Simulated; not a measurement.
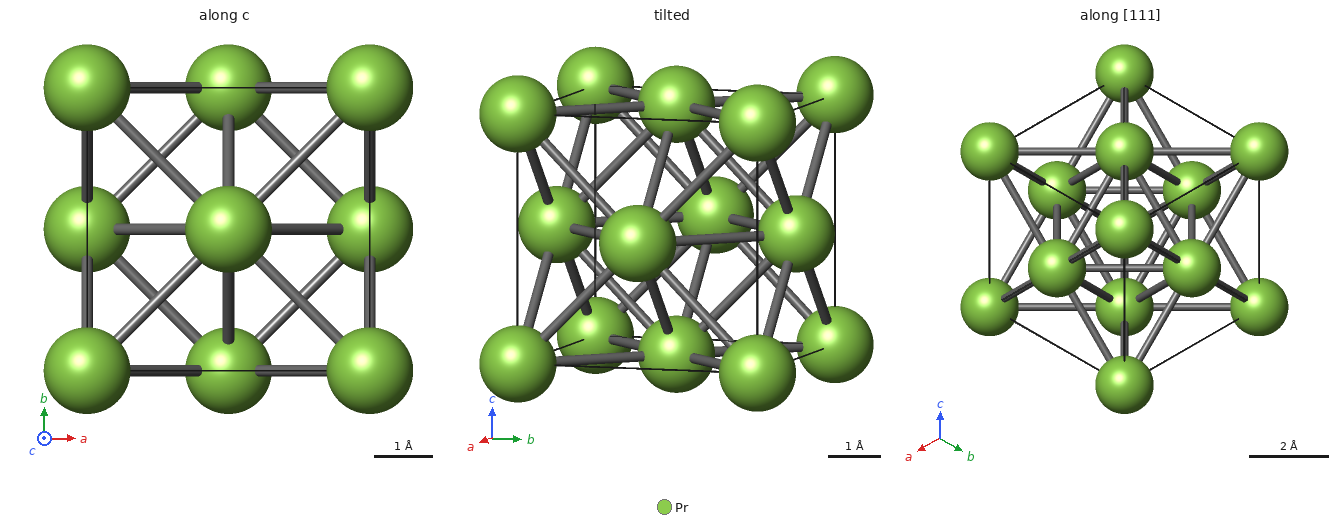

Ball-and-stick representation of a periodic structure, projected along the c axis, slightly off an axis and along [111]. The parallelepiped is the conventional unit cell.

The composition is Pr.

> Which textbook structure type do you recognise?

Face-centred cubic (Cu type).

> What is the topology of the bonding, in broad terms?

The bonds build a three-dimensional framework.

The structure was taken from a structure as deposited in the Crystallography Open Database. Earlier steps of the study may have refined or changed the cell and positions. It went into a calculation with the program.

The run behind this (2 atoms in its input) took 2.4 min of wall time on 2 threads of Arm Neoverse V2, with a peak memory of 1 GiB. The host was shared, so the time is rough. The program was a development build.
